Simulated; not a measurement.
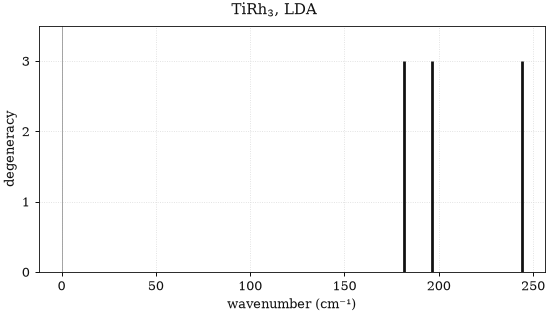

Computed with an electronic-structure code: harmonic phonon frequencies at the zone centre with atoms at rest in the given cell, without the long-range term of polar modes, the three translations left out, imaginary frequencies are negative; plane waves with PAW datasets, Γ-centred k mesh. Level: LDA, no spin polarisation.

| setting | value |
| --- | --- |
| wave cutoff | 420 eV |
| k mesh | 12×12×12 |
| occupations | Fermi–Dirac |
| smearing width | 0.15 eV |
| volume relative to the relaxed cell | 0.98 |
| phonon method | linear response |

Starting cell:
```yaml
crystal:
  lattice:
    - [3.74757, 0.00000, 0.00000]
    - [0.00000, 3.74757, 0.00000]
    - [0.00000, 0.00000, 3.74757]
  atoms:
    - { symbol: Ti, position: [0.00000, 0.00000, 0.00000] }
    - { symbol: Rh, position: [0.00000, 0.50000, 0.50000] }
    - { symbol: Rh, position: [0.50000, 0.00000, 0.50000] }
    - { symbol: Rh, position: [0.50000, 0.50000, 0.00000] }
```

Caption: Zone-centre optical phonon frequencies (the three acoustic modes are left out) for TiRh₃, space group Pm-3m (No. 221).

No frequency is imaginary, so the structure is stable to these displacements (zone-boundary modes weren't tested here). The highest mode lies at 244.0 cm⁻¹. The optical modes lie at 181.6 (×3), 196.6 (×3), 244.0 (×3) cm⁻¹.

Keep in mind: metal sensitive to the k mesh.

Run time: the LDA phonon run behind this took 4.4 min of wall time on one thread of Arm Neoverse V2, with a peak memory of 2.1 GiB. The command was `dft run input.yaml --threads 1 --pin off --max-ram 3072MiB --backend cpu --events-out ev --progress --plain --runs-dir out`. The host was shared, so the time is rough. The program was a development build.
